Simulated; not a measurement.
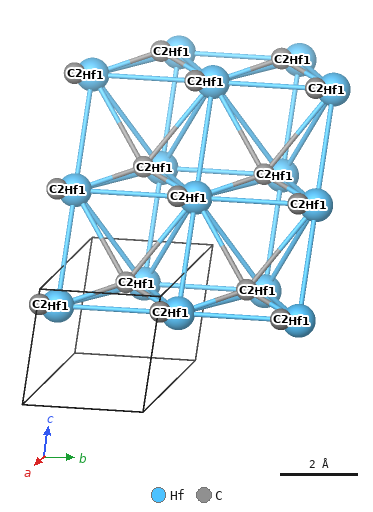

Starting structure of a crystal of HfC (set up in P1). The picture is a ball-and-stick view of the conventional cell (2 times the calculation's cell), repeated 1 × 2 × 3 with one cell outlined, seen slightly off an axis. Lengths and directions refer to the drawn axes.

Case: all C atoms moved 0.8 Å in one direction; relaxed back.

Level of theory: DFT LDA, scalar-relativistic, plane waves, PAW.

Input
```yaml
crystal:
  lattice:
    - [0.0, 2.2863544598, 2.2863544598]
    - [2.2863544598, 0.0, 2.2863544598]
    - [2.2863544598, 2.2863544598, 0.0]
  atoms:
    - { symbol: Hf, position: [0.6501871316, 0.4312437484, 0.4571915022] }
    - { symbol: C, position: [-0.1501871316, 0.0687562516, 0.0428084978] }
basis:
  ecutwfc: 420
kpoints:
  mp_grid: { grid: [12, 12, 12] }
hamiltonian:
  xc: lda
scf:
  occupations: { method: gaussian, width: 0.15 }
output:
  forces: true
  stress: true
  eigenvalues: true
relax:
  adjacent_minimum: "off"
  f_tol: 0.01
  max_steps: 80
  cell: { stress_tol: 0.1 }
```

Run as
```bash
dft run input.yaml --threads 1 --pin off --max-ram 2560MiB --backend cpu --events-out ev --progress --plain --runs-dir out
```

Question: What does the optimiser find from here?

Answer: The energy falls by 1310 meV per atom in 5 accepted moves (6 points after the start). The largest force component goes from 4.7 to 0.0001 eV/Å. Pressure: 51.35 GPa at the start and −0.04 GPa at the end. At 1 point the geometry stayed and the basis and grid were re-selected for the new cell (energy shift of less than 0.05 meV per atom at most each time). The largest moves, 0.40 Å, are those of Hf1 and C2. C2 goes roughly along [1 0 3]. By element the largest moves are C 0.40 Å, Hf 0.40 Å. The lattice vectors keep their values. Some distances before and after: Hf1–C2 2.864 → 2.287 Å, Hf1–C2 (another image) 2.751 → 2.287 Å, Hf1–C2 (another image) 1.880 → 2.287 Å, Hf1–C2 (another image) 1.903 → 2.287 Å. New near contacts form: Hf1–C2 (2.75 → 2.29 Å). Bond angles that change, for instance: Hf1–C2–Hf1 147.8° → 180.0°, Hf1–C2–Hf1 117.4° → 90.0°, Hf1–C2–Hf1 69.0° → 90.0°. The space group (tolerance 0.01 Å) goes from P1 (No. 1) to Fm-3m (No. 225). Cost: 3.2 min on 1 thread of Intel(R) Xeon(R) 6975P-C (Granite Rapids) (shared host), peak memory 0.77 GiB.

Step by step:

```
step  E − E(0), meV/atom  largest force component, eV/Å  pressure, GPa  volume, Å³/atom                      note
   0                0.00                         4.6633          51.35           11.952                          
   1             -931.47                         2.2329           9.60           12.165                          
   2            -1258.83                         0.9054          10.64           11.583                          
   3            -1309.41                         0.0087           1.50           11.889                          
   4            -1309.76                         0.0017           0.04           11.955                          
   5            -1309.75                         0.0001           0.00           11.956                          
   6            -1309.76                         0.0001          -0.04           11.956  same geometry, new basis
```

The end point in the same view:

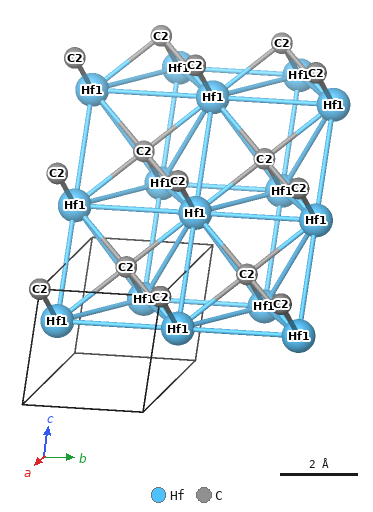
